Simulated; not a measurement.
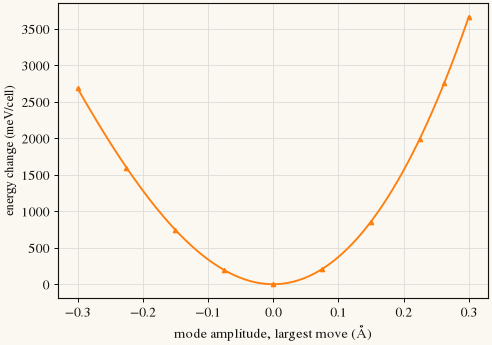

The picture above shows the energy change against mode amplitude.

Computed with an electronic-structure code: a normal mode of the cell frozen into a crystal at growing amplitude, by plane-wave density functional theory with PAW datasets, free energies less that of the undisturbed cell, pressure positive in compression; scalar-relativistic. Level: r2SCAN, no spin polarisation.

Question: For which of these solids was it computed?
A. Si₇Ge, P-43m (No. 215), 20.4 Å³/atom
B. SiC, F-43m (No. 216), 10.3 Å³/atom
C. P, Pmna (No. 53), 132.5 Å³/atom

Answer: A, Si₇Ge: energy change from 0.0 meV/cell to 3663.5 meV/cell. The others give: SiC, energy change from 0.0 meV/cell to 2730.1 meV/cell; P, energy change from 0.0 meV/cell to 685.2 meV/cell.

For P, limits of the calculation: reference crystal is not relaxed.

For Si₇Ge, limits of the calculation: gap closes along the scan on a mesh chosen for the insulator.

Time and hardware: 27 of the runs behind this (r2SCAN single point; inputs of 4 to 8 atoms) took 6 to 28 s of wall time each (median 18 s), on 1 to 2 threads of various AMD EPYC and Arm Neoverse processors. The hosts were shared, so the times are rough. The program was a development build.
